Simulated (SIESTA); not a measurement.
System: Cu, space group I4/mmm (No. 139).

Structure:
```xyz
1
Lattice="-1.4428 1.4428 1.3761 1.4428 -1.4428 1.3761 1.4428 1.4428 -1.3761" Properties=species:S:1:pos:R:3 pbc="T T T"
Cu    0.0000    0.0000    0.0000
```

Computed with SIESTA 5.4.2: DFT in numerical atomic orbitals with pseudopotentials, no spin polarisation; energies at scaled volumes of the given cell, shape and fractions fixed, counted from the fit's minimum, third-order Birch-Murnaghan fit. Level: LDA.

k mesh 13×13×13; occupations Fermi–Dirac; smearing width 0.05 eV; potentials PseudoDojo 0.4 standard, converted to PSML, two zetas on semicore shells; program settings basis DZP, mesh cutoff 800 Ry.

What does the calculation give for the energy and pressure against volume? The volume takes the values 10.77, 11.00, 11.23, 11.46, 11.69, 11.92, 12.15 Å³/atom.

A third-order Birch–Murnaghan fit gives V0 = 10.89 Å³/atom, B0 = 198 GPa and B′ = 5.2. The energy is 0.81 meV/atom at volume 10.77 Å³/atom and 71.53 meV/atom at 12.15 Å³/atom; the lowest computed point is at volume 11.00 Å³/atom (0.71 meV/atom), and no other minimum shows. The pressure falls from 2.31 GPa at volume 10.77 Å³/atom to −16.25 GPa at 12.15 Å³/atom, and changes sign near 10.89 Å³/atom.

| volume (Å³/atom) | energy (meV/atom) | pressure (GPa) |
| --- | --- | --- |
| 10.77 | 0.81 | 2.31 |
| 11.00 | 0.71 | −1.98 |
| 11.23 | 6.08 | −5.56 |
| 11.46 | 16.58 | −8.91 |
| 11.69 | 31.23 | −11.51 |
| 11.92 | 49.72 | −14.17 |
| 12.15 | 71.53 | −16.25 |

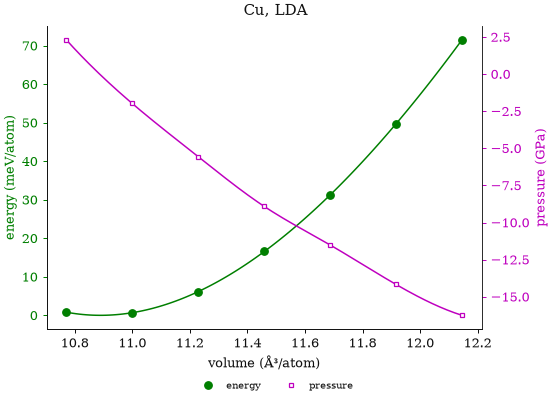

Keep in mind: mulliken charges mean little with such far-reaching orbitals; short basis over semicore shells; the atomic fractions, and in a volume scan the shape, are frozen while scaling, which makes layered, chain and framework solids too stiff.

Run time: the LDA equation of state behind this took 2.4 min on one thread of Arm Neoverse V2. The host was shared with other jobs.
